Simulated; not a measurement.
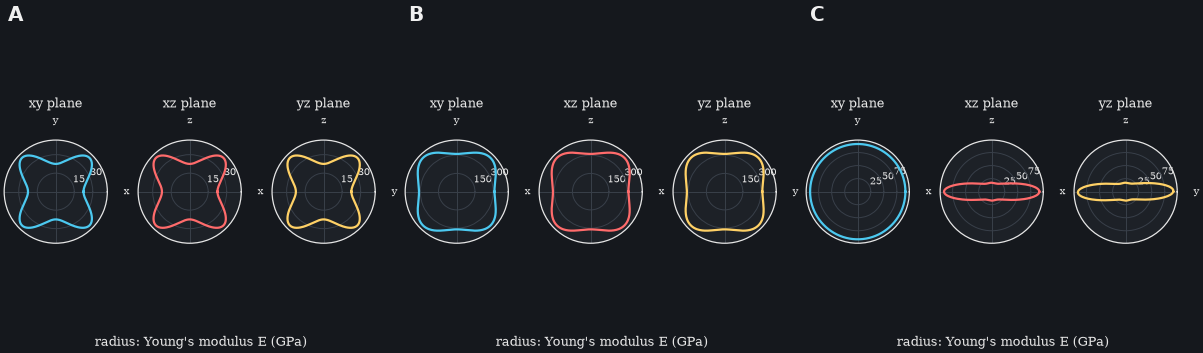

Each panel shows the Young's modulus as a function of direction in the xy, xz and yz planes for one of these solids: BP, F-43m (No. 216), 11.7 Å³/atom; CdTe, F-43m (No. 216), 32.9 Å³/atom; SnSe₂, P-3m1 (No. 164), 25.7 Å³/atom.

How it was computed, with an electronic-structure code: plane-wave DFT, no spin polarisation; elastic constants in Voigt order on the axes of the given cell. Level: PBEsol.

Which panel belongs to which solid?

Answer. A is CdTe (E along x, y, z: 22.5, 22.5, 22.5 GPa); B is BP (E along x, y, z: 310, 310, 310 GPa); C is SnSe₂ (E along x, y, z: 91.4, 91.4, 17.2 GPa).

Timing: 3 timed runs behind this (PBEsol elastic-constant; inputs of 2 to 3 atoms) took 6 to 75 s of wall time each, on 2 threads of various Arm Neoverse and Intel Xeon processors. The hosts were shared, and the program was a development build.
